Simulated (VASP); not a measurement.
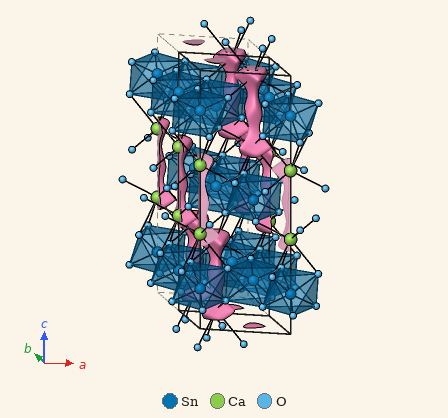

Bond-valence mismatch map for Ca2+ in CaSnO₃ (R-3, No. 148): the pink surface encloses the points where |V − 2| < 0.8 v.u. (1×2×1 cells, view slightly off an axis). Pale faces close the region where the drawn box cuts it.

At each point the valence sum V of a Ca2+ ion is computed from the anions within 5 Å (s = exp((R0 − d)/b), R0 fitted to published crystal structures with b = 0.37 Å; R0: Ca2+–O 1.950 Å). Points too close to the other cations are excluded (2.4 Å from Sn). The other Ca2+ ions are ignored. This is an empirical screen for pathways, not an energy calculation.

Source of the atomic positions: an entry of the Crystallography Open Database, as set up for an electronic-structure calculation.

```xyz
30
Lattice="5.4870 0.0000 0.0000 -2.7435 4.7519 0.0000 0.0000 0.0000 15.2865" Properties=species:S:1:pos:R:3 pbc="T T T"
Sn    2.7435    1.5840    2.7215
Sn    0.0000    0.0000    2.3740
Ca    0.0000    3.1679    4.5809
Ca    0.0000    3.1679    0.5146
O     3.4020    3.0824    1.4624
O     3.7120    0.2645    1.4624
O     1.1166    1.4050    1.4624
O     2.0851    3.2535    3.6331
O     4.5186    1.3194    3.6331
O     1.6269    0.1790    3.6331
Sn    0.0000    3.1679    7.8170
Sn    2.7435    1.5840    7.4695
Ca    0.0000    0.0000    9.6764
Ca    0.0000    0.0000    5.6101
O     0.6584    4.6664    6.5579
O     0.9685    1.8485    6.5579
O    -1.6269    2.9890    6.5579
O     2.0851    0.0855    8.7286
O     1.7751    2.9034    8.7286
O     4.3704    1.7630    8.7286
Sn    0.0000    0.0000   12.9125
Sn    0.0000    3.1679   12.5650
Ca    2.7435    1.5840   14.7719
Ca    2.7435    1.5840   10.7056
O     0.6584    1.4984   11.6534
O    -1.7751    3.4325   11.6534
O     1.1166    4.5729   11.6534
O    -0.6584    1.6695   13.8241
O    -0.9685    4.4874   13.8241
O     1.6269    3.3469   13.8241
```

Q: What pathways for Ca2+ does the map suggest at this level (counting the regions that come within 0.6 Å of a Ca site)?

A: No path at this level: the regions are isolated pockets that do not connect across cells.

Q: At which mismatch do paths open?

A: No path opens below 1.4 v.u. These are grid estimates, good to about 0.1 v.u.

Q: What is the valence sum at the Ca sites themselves?

A: 1.83 v.u., against the formal 2.

Time and hardware: the PBE single point behind this (10 atoms in its input) took 5.1 min on one MPI rank of Intel Xeon Platinum 8488C (Sapphire Rapids). Launch command: `mpirun -np 1 vasp_std > vasp.out`. The host was shared, so the time is rough.
